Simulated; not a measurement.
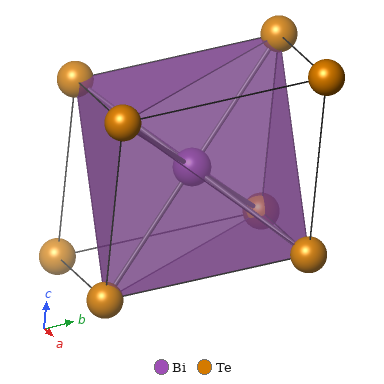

System: BiTe, space group R-3m (No. 166). The picture shows the cell.

Structure:
```
CELL_PARAMETERS angstrom
2.42271 1.39875 3.31729
-2.42271 1.39875 3.31729
0.00000 -2.79750 3.31729
ATOMIC_POSITIONS crystal
Bi 0.50000 0.50000 0.50000
Te 0.00000 0.00000 0.00000
```

Computed with an electronic-structure code: all atoms of one element of a crystal moved along a line, all else fixed, by plane-wave density functional theory with PAW datasets, free energies less that of the undisturbed cell, pressure positive in compression; scalar-relativistic. Level: r2SCAN, no spin polarisation.

- wave cutoff: 500 eV
- k mesh: 12×12×12
- occupations: Fermi–Dirac
- smearing width: 0.1 eV
- k shift: (0, 0, 0) (mesh steps)
- start: as given
- moved element: Te
- direction: (0, −0.8602, −0.51) (Cartesian unit vector)

Predict the energy change, force along the direction (sum over moved atoms) and pressure against displacement. The displacement takes the values −0.100, −0.050, 0.000, 0.075 Å.

The energy rises on both sides of the starting structure, which is therefore the lowest of these points. The energy change is 0.0093 eV/cell at displacement −0.100 Å and 0.0052 eV/cell at 0.075 Å; the lowest computed point is at displacement 0.000 Å (0.0000 eV/cell). The force along the direction (sum over moved atoms) falls from 0.1883 eV/Å at displacement −0.100 Å to −0.1395 eV/Å at 0.075 Å, and changes sign near 0.000 Å. The pressure goes from −0.563 GPa at displacement −0.100 Å to −0.639 GPa at 0.075 Å, not monotonically, with a low of −0.736 GPa at 0.000 Å.

| displacement (Å) | energy change (eV/cell) | force along the direction (sum over moved atoms) (eV/Å) | pressure (GPa) |
| --- | --- | --- | --- |
| −0.100 | 0.0093 | 0.1883 | −0.563 |
| −0.050 | 0.0023 | 0.0923 | −0.693 |
| 0.000 | 0.0000 | 0.0000 | −0.736 |
| 0.075 | 0.0052 | −0.1395 | −0.639 |

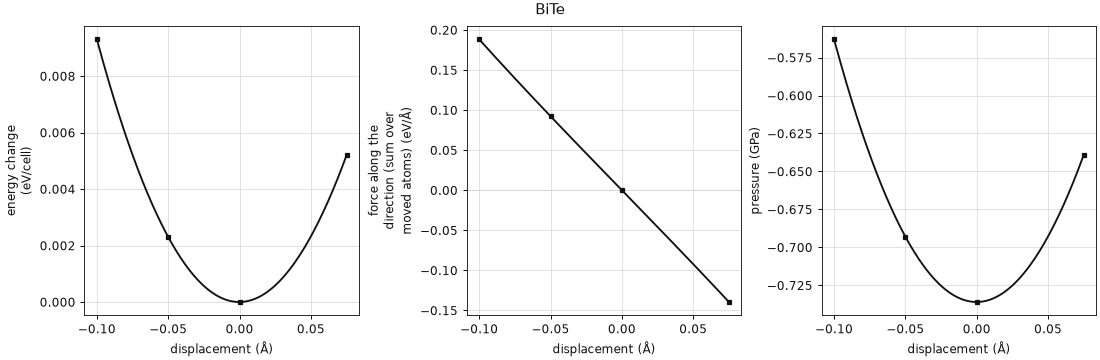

Keep in mind: reference crystal is not relaxed.

Cost: 4 of the runs behind this (r2SCAN single point; inputs of 2 atoms) took 30 s to 2.1 min of wall time each, on one thread of AMD EPYC 7R43 (Zen 3). Launch command: `dft run input.yaml --threads 1 --pin off --max-ram 2560MiB --backend cpu --events-out ev --progress --plain --runs-dir out`. The hosts were shared, so the times are rough. The program was a development build.
